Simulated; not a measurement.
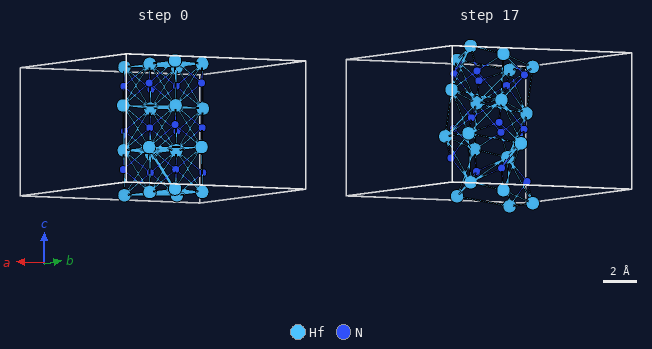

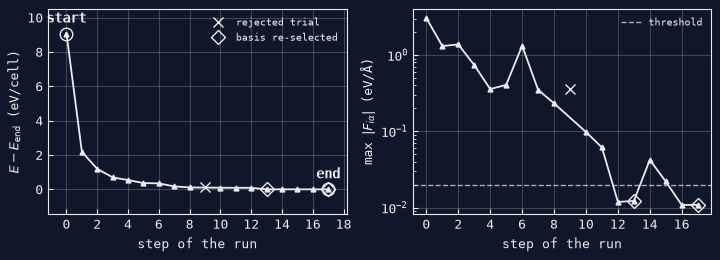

First and last geometry of a relaxation of a wire of composition HfN, with the history of the run. Style: ball-and-stick. Shown: the cell of the calculation, with the vacuum cut short, from a free direction.

Case: wire along [1 1 1], 28 atoms a period.

Method: DFT PBE, scalar-relativistic, plane waves, PAW. Settings: plane-wave cutoff 420 eV; k-point mesh 1 × 1 × 7; occupations gaussian; smearing width 0.05 eV; no spin polarisation; cell relaxed at fixed a, b, alpha, beta, gamma; force threshold 0.02 eV/Å; at most 45 steps.

**What do the curves and the structures tell?**

It converged. The largest moves relative to the centre of the atoms, 0.79 Å, are those of Hf atoms. Largest moves by element: Hf 0.79 Å, N 0.64 Å. Along the periodic axis the drawn cell goes c 7.877 → 8.380 Å (+6.4 %). Some distances before and after: Hf–N 2.274 → 3.442 Å, Hf–Hf 3.216 → 4.162 Å, Hf–Hf 3.216 → 4.030 Å, Hf–N 2.274 → 3.059 Å. Near contacts open, among them: Hf–N (2.27 → 3.06 Å), Hf–N (2.27 → 3.44 Å). Bond angles that change, for instance: Hf–N–Hf 90.0° → 117.1°, Hf–N–Hf 180.0° → 154.2°, Hf–N–Hf 90.0° → 110.9°. After 14 accepted moves (17 points after the start) the energy has fallen by 9.070 eV per cell of the calculation. The largest force component goes from 3.1 to 0.011 eV/Å. The line search rejected the trial step at point 9 of the run, counted from 0. At 2 points the geometry stayed and the basis and grid were re-selected for the new cell (energy shift of 89.6 meV per cell of the calculation at most each time). The run took 12 min on 4 threads of Intel(R) Xeon(R) 6975P-C (Granite Rapids), on a shared host, peak memory 7.7 GiB.
